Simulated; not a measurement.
**A series of single points on C**

System: C (2 atoms in the cell).
Method: DFT LDA, scalar-relativistic, plane waves, PAW, no spin polarisation.

The 8 runs differ only in the geometry, by a strain of the cell at fixed fractional positions. Against run 5, the strain is εyy = −0.02 η, εyz = η and εzz = −0.02 η. The structure derives from an entry of the Crystallography Open Database.

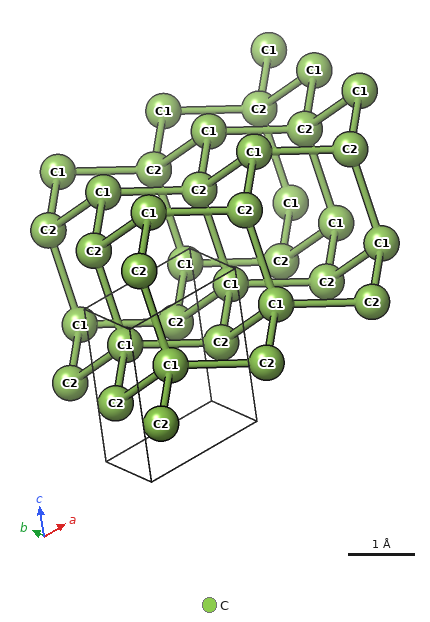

Figure 1. The structure of run 5 (ball-and-stick view of the reduced cell, repeated 3 × 3 × 2, seen slightly off an axis; atoms are numbered from 1 in the order of the input).

### Input of run 5
```yaml
crystal:
  lattice:
    - [0.0, 1.81683875, 1.81683875]
    - [1.7834, 0.03343875, 1.7834]
    - [1.7834, 1.7834, 0.03343875]
  atoms:
    - { symbol: C, position: [0.5, 0.5, 0.5] }
    - { symbol: C, position: [0.75, 0.75, 0.75] }
basis:
  ecutwfc: 420
kpoints:
  mp_grid: { grid: [12, 12, 12] }
hamiltonian:
  xc: lda
scf:
  occupations: { method: cold, width: 0.4 }
output:
  forces: true
  stress: true
  eigenvalues: true
```

Command:
```bash
dft run input.yaml --threads 1 --pin off --max-ram 2560MiB --backend cpu --events-out ev --progress --plain --runs-dir out
```

Lattice vectors (Å) and fractional positions of run 5:
```
   0.000000    1.816839    1.816839
   1.783400    0.033439    1.783400
   1.783400    1.783400    0.033439
C   0.500000  0.500000  0.500000
C   0.750000  0.750000  0.750000
```

Run 7 differs from it as follows:
```diff
-    - [0.0, 1.81683875, 1.81683875]
-    - [1.7834, 0.03343875, 1.7834]
-    - [1.7834, 1.7834, 0.03343875]
+    - [0.0, 1.8502775, 1.8502775]
+    - [1.7834, 0.0668775, 1.7834]
+    - [1.7834, 1.7834, 0.0668775]
```

### Results, with one run withheld

```csv
run,strain parameter η (%),"free energy per atom, from the lowest run given (meV)",pressure (GPa),gap on the mesh (eV)
1,−6.8774,96.68,−7.85,2.80
2,−4.3765,22.88,−11.81,3.74
3,−1.2504,0.00,−13.04,4.11
4,−0.6252,4.56,−12.79,4.06
5,0.0000,12.19,−12.38,3.92
6,1.2504,36.64,−11.07,3.50
7,1.8757,?,?,?
8,2.5009,73.51,−9.09,3.03
```

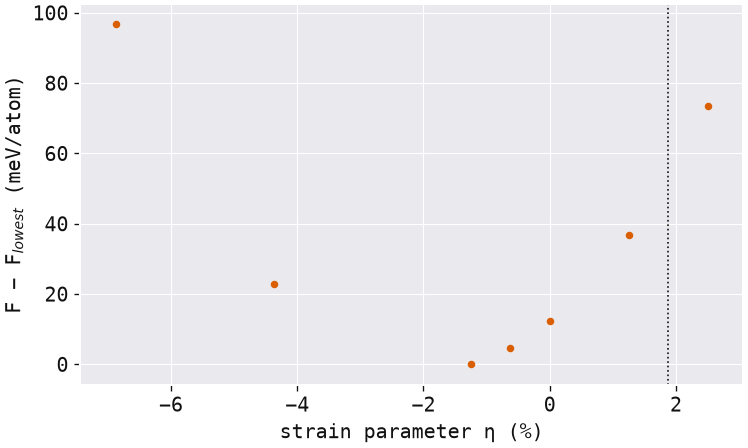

Figure 2. Free energy per atom of the runs given; the dotted line marks run 7.

What should run 7 give?

A cubic polynomial in the coordinate, fitted to the 7 runs given, misses them by at most 0.08 meV per atom. With x = η + 1.3397, it reads F = −0.47556 + 4.2164 x + 3.921 x² − 0.0014835 x³ (meV per atom). At run 7 it gives 53.57 meV per atom, and the run itself gives 53.51. The fit has its minimum at η = −1.8772 %. The gap on the mesh lies between 2.80 eV (run 1) and 4.11 eV (run 3); run 7 has 3.26 eV. These are gaps of this functional on this mesh, which can miss the band edges; they aren't the measured gap.

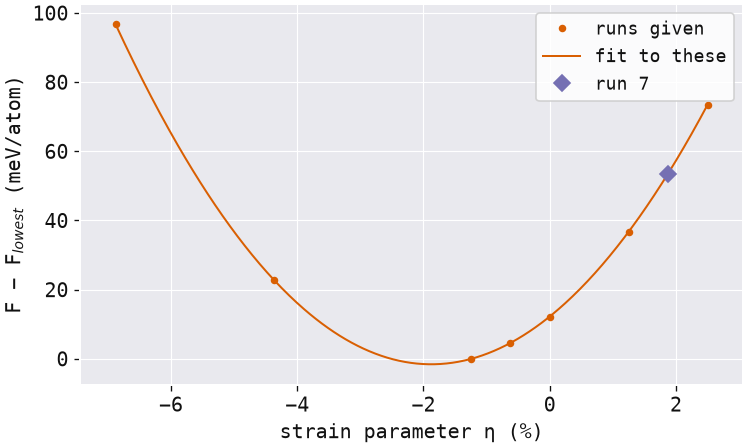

Figure 3. The fit and the withheld run.

### Output, shortened to warnings, some set-up lines, iterations and results (run 7)
```
Basis set: ecut = 420 eV, 225 PW (Γ)
Symmetry: 8 space group operations
k-points: 280 of 1728
Initial density: superposition of atomic densities (neutral atoms: chi_scale 0, normalization atom), corrected by the library's trained network
[...]
SCF iter   1: F=—  HF=-485.862024 eV  |F-HF|=—  |Δ(HF+E_count)|=         —  Δρ=7.38e-3  dr2=2.28e-3  ethr=1.77e-3  ⟨swp⟩=5.0  Hψ=14750  notcnv=0
SCF iter   2: F=—  HF=-485.861439 eV  |F-HF|=—  |Δ(HF+E_count)|=   5.85e-4  S|Δr|=  7.83e-11  Δρ=3.51e-3  dr2=5.08e-4  ethr=2.85e-5  ⟨swp⟩=1.0  Hψ=4480  notcnv=0
SCF iter   3: F=—  HF=-485.861301 eV  |F-HF|=—  |Δ(HF+E_count)|=   1.38e-4  S|Δr|=  3.98e-11  Δρ=9.33e-5  dr2=7.12e-7  ethr=6.35e-6  ⟨swp⟩=1.0  Hψ=2240  notcnv=0
SCF iter   4: F=—  HF=-485.861302 eV  |F-HF|=—  |Δ(HF+E_count)|=   5.15e-7  S|Δr|=  4.85e-12  Δρ=3.01e-5  dr2=5.11e-8  ethr=1.25e-9  ⟨swp⟩=5.2  Hψ=11272  notcnv=0
SCF iter   5: F=-485.861302 eV  HF=-485.861302 eV  |F-HF|=1.85e-9  |Δ(HF+E_count)|=   7.26e-9  S|Δr|=  1.70e-12  Δρ=5.49e-6  dr2=3.11e-9  ethr=6.38e-10  ⟨swp⟩=2.1  Hψ=7730  …
SCF 1 converged in 5 iterations: F = -485.861302 eV  dr2 = 3.11e-9
SCF converged after 5 iterations
Stability not checked: this state was not tested for a lower state beside it, because cold or Methfessel-Paxton smearing, or corrected tetrahedra, fill the levels in a way that the test cannot read (fill_not_monotonic; see scf.lower_state_search)
Free energy (F): -485.861302 eV
F+E_penalty+E_count: -485.861302 eV  (lagrangian_ev)
Harris-Foulkes:  -485.861302 eV  (|F-HF|=1.85e-9)
Internal energy: -485.861302 eV  (E = F + TS)
E sigma→0 (E₀):  -485.861302 eV
Fermi energy:    15.041842 eV
Step filling:    the computed levels leave a gap of 3.2649 eV = 8.2 smearing widths at the electron count; against every level under it full and every level over it empty, smearing changes F+E_penalty+E_count by +6.94e-11 meV and its σ→0 estimate by -7.14e-9 meV
--- Per-component energies (eV) ---
  E_band       = 33.347483
  E_kinetic    = 184.717745
  E_local      = -124.986856  (includes V_loc(G=0)·N_el)
  E_nonlocal   = 55.482591
  E_hartree    = 26.800275
  E_xc         = -96.716823
  E_vxc        = -120.389072  (∫ρ·V_xc dr)
  E_paw        = -183.532805  (= ΣΔE_a)
  E_vpaw       = -15.076984  (= ΣTr[D̂ρ^β])
  E_aug_tail   = 0.000021  (compensation charges beyond the density's cutoff)
  E_ewald      = -347.751114
  E_core_change = 0.125665  (= ΣΔE_core)
  E_smearing   = 0.000000  (= −TS)
  E_closure    = 0.000000  (closes the sum)
  E_count      = -0.000000  (occupations off the electron count; not in F)
  Σ components = -485.861302   (vs F -485.861302, Δ=0.00e0)
--- Forces (eV/Å), atoms counted from 1 ---
  atom   1  C      0.19383379    -0.00000000     0.00000000
  atom   2  C     -0.19383379     0.00000000    -0.00000000
  max |Σ_I F_I| component: 2.78e-17 eV/Å
--- Stress (GPa, compression-positive) ---
      -12.332899      -0.000000      -0.000000
       -0.000000      -9.075154     -41.985461
       -0.000000     -41.985461      -9.075154
  P = ⅓ Tr σ = -10.1611 GPa (-101.611 kbar)
```

Cost: 8 timed runs behind this (LDA single point; inputs of 2 atoms) took 2.2 to 3.5 s of wall time each (median 2.5 s), on one thread of AMD EPYC 7R43 (Zen 3). The hosts were shared, and the program was a development build.
